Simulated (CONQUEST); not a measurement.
**Energy of Cu3N along an even scaling of the cell**

System: Cu3N (4 atoms in the cell).
Method: Kohn-Sham DFT of a periodic cell, PBEsol, PseudoDojo NC PBEsol, no spin polarisation (CONQUEST 1.3).

The 7 runs differ only in the geometry, by an even scaling of the cell at fixed fractional positions. The structure derives from an entry of the Crystallography Open Database.

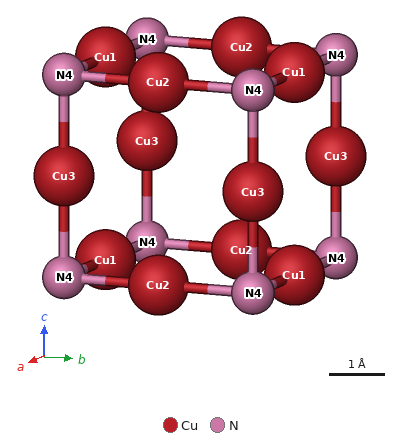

Figure 1. The structure of run 4 (ball-and-stick view of the cell of the calculation, seen slightly off an axis; atoms are numbered from 1 in the order of the input). An atom can appear more than once, as a periodic image.

### Input of run 4
```
IO.Title Cu3N
IO.Coordinates coords.dat
IO.FractionalAtomicCoords T
IO.Iprint 2
IO.Iprint_init 1
General.NumberOfSpecies 2
General.PseudopotentialType hamann
AtomMove.TypeOfRun static
AtomMove.FullStress T
Grid.PointsAlongX 40
Grid.PointsAlongY 40
Grid.PointsAlongZ 40
DM.SolutionMethod diagon
Diag.MPMesh T
Diag.GammaCentred T
Diag.MPMeshX 7
Diag.MPMeshY 7
Diag.MPMeshZ 7
Diag.kT 0.00183747
minE.SCTolerance 1e-6
SC.MaxIters 100
IO.AtomChargeOutput T
%block ChemicalSpeciesLabel
1 63.550 Cu
2 14.010 N
%endblock
```

Command:
```bash
OMP_NUM_THREADS=1 Conquest
```

Lattice vectors (Å) and fractional positions of run 4:
```
   3.807000    0.000000    0.000000
   0.000000    3.807000    0.000000
   0.000000    0.000000    3.807000
Cu  0.500000  0.000000  0.000000
Cu  0.000000  0.500000  0.000000
Cu  0.000000  0.000000  0.500000
N   0.000000  0.000000  0.000000
```

Run 5 has the same physical settings and fractional positions; its lattice vectors (Å) are:
```
   3.832213    0.000000    0.000000
   0.000000    3.832213    0.000000
   0.000000    0.000000    3.832213
```

### Results, with one run withheld

```tsv
run	volume per atom (Å³)	free energy per atom, from the lowest run given (meV)	pressure (GPa)	gap on the mesh (eV)
1	12.966	12.66	7.48	0.96
2	13.242	3.11	3.56	1.00
3	13.518	0.00	0.45	1.03
4	13.794	0.95	−1.48	1.06
5	14.070	?	?	?
6	14.346	14.25	−6.13	1.11
7	14.622	26.36	−7.85	1.05
```

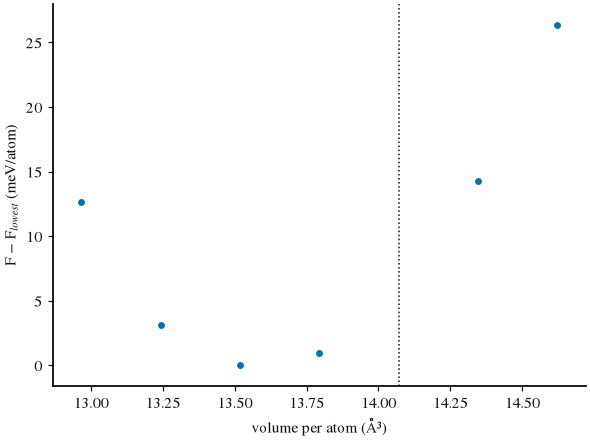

Figure 2. Free energy per atom of the runs given; the dotted line marks run 5.

What should run 5 give?

A cubic polynomial in V^(−2/3) (the Birch–Murnaghan form), fitted to the 6 runs given, misses them by at most 0.37 meV per atom. With x = V^(−2/3) − 0.17442 Å⁻², it reads F = 0.15786 − 915.58 x + 3.92e+05 x² + 1.9784e+06 x³ (meV per atom). At run 5 it gives 5.87 meV per atom, and the run itself gives 5.64. The slope of the fit gives a pressure −dF/dV of −4.03 GPa there, and the run prints −3.84 GPa. The two needn't agree exactly: the fit is approximate, and the printed stress carries an error of its own. The fit has its minimum at 13.592 Å³ per atom, where V d²F/dV² gives 129 GPa: the bulk modulus at this level, since symmetry fixes the shape and the positions. The gap on the mesh lies between 0.96 eV (run 1) and 1.11 eV (run 6); run 5 has 1.09 eV. These are gaps of this functional on this mesh, which can miss the band edges; they aren't the measured gap.

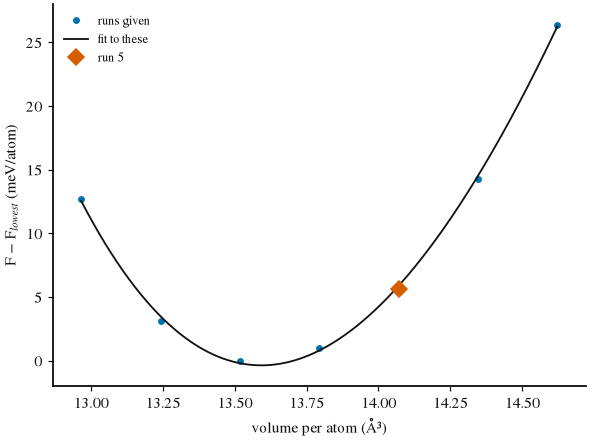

Figure 3. The fit and the withheld run.

### Some lines of the output (run 5)
```
[...]
      Using Fermi-Dirac smearing
          Free Energy (E-TS)               :      -578.796588566846708 Ha
          DFT Total Energy                 :      -578.118365598104219 Ha
          DFT Total Energy                 :      -578.364809931568630 Ha
          DFT Total Energy                 :      -578.617965310054387 Ha
          DFT Total Energy                 :      -578.621994901944845 Ha
          DFT Total Energy                 :      -578.622348554534483 Ha
          DFT Total Energy                 :      -578.623451421095638 Ha
          DFT Total Energy                 :      -578.623452224888410 Ha
          DFT Total Energy                 :      -578.623453299529501 Ha
      |* DFT total energy        =      -578.623453299529501 Ha
    force: Average pressure:     -3.84251847 GPa
```

Notes: With a small basis of atomic orbitals these values can differ much from converged plane-wave results.

Run times: 7 timed runs behind this (PBEsol equation of state) needed 3.8 to 4.3 min of wall time each (median 4.2 min), on one thread of Intel Xeon at 2.5 GHz (Skylake/Cascade Lake). The hosts were shared with other jobs.
